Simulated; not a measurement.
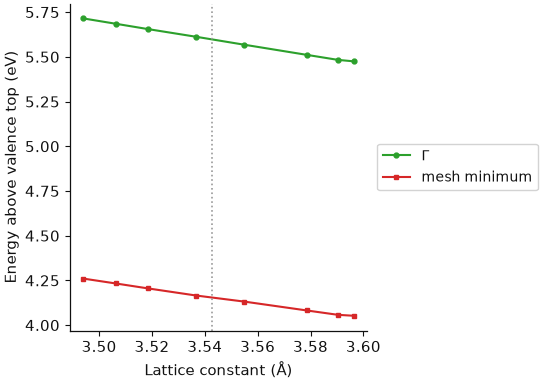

Lowest conduction level at Γ, counted from the valence-band top at Γ, and the lowest one over the whole k mesh (the mesh minimum, which lies off that point). One run is left out (dotted line).

System: diamond-type C, space group Fd-3m, 2 atoms in the primitive cell. The cell is scaled uniformly. Level of theory: LDA, built-in PAW set, no spin polarisation, no spin-orbit coupling, 20×20×20 k mesh, 420 eV cutoff, Fermi-Dirac smearing of 0.08 eV.

| cell | Γ (eV) | mesh minimum (eV) | pressure (GPa) |
| --- | --- | --- | --- |
| a = 3.494 Å | 5.71 | 4.26 | 16.0 |
| a = 3.506 Å | 5.68 | 4.23 | 10.5 |
| a = 3.519 Å | 5.65 | 4.21 | 5.3 |
| a = 3.537 Å | 5.61 | 4.17 | −2.0 |
| a = 3.555 Å | 5.57 | 4.13 | −8.8 |
| a = 3.579 Å | 5.51 | 4.08 | −17.2 |
| a = 3.590 Å | 5.48 | 4.06 | −21.1 |
| a = 3.596 Å | 5.47 | 4.05 | −23.0 |

Q: What does the missing run, at a = 3.543 Å, give?

A: Fits through the other points against the logarithm of the volume give 5.60 eV at Γ and 4.16 eV at the mesh minimum (straight lines). The run itself gives 5.60 and 4.16 eV, within 0.01 eV of the estimates.

The PAW data sets were made with another functional. LDA, GGA and most meta-GGA functionals understate gaps. At ambient pressure diamond is metastable; the stable form of carbon is graphite.

Time and hardware: 9 timed runs behind this (inputs of 2 atoms) needed 1.5 to 2.1 s of wall time each (median 2 s), on one thread of Arm Neoverse V2 or Intel Xeon Platinum 8488C (Sapphire Rapids). Launch command: `dft run input.yaml --threads 1 --pin off --max-ram 3072MiB --backend cpu --events-out ev --progress --plain --runs-dir out`. The hosts were shared with other jobs. The program was a development build.
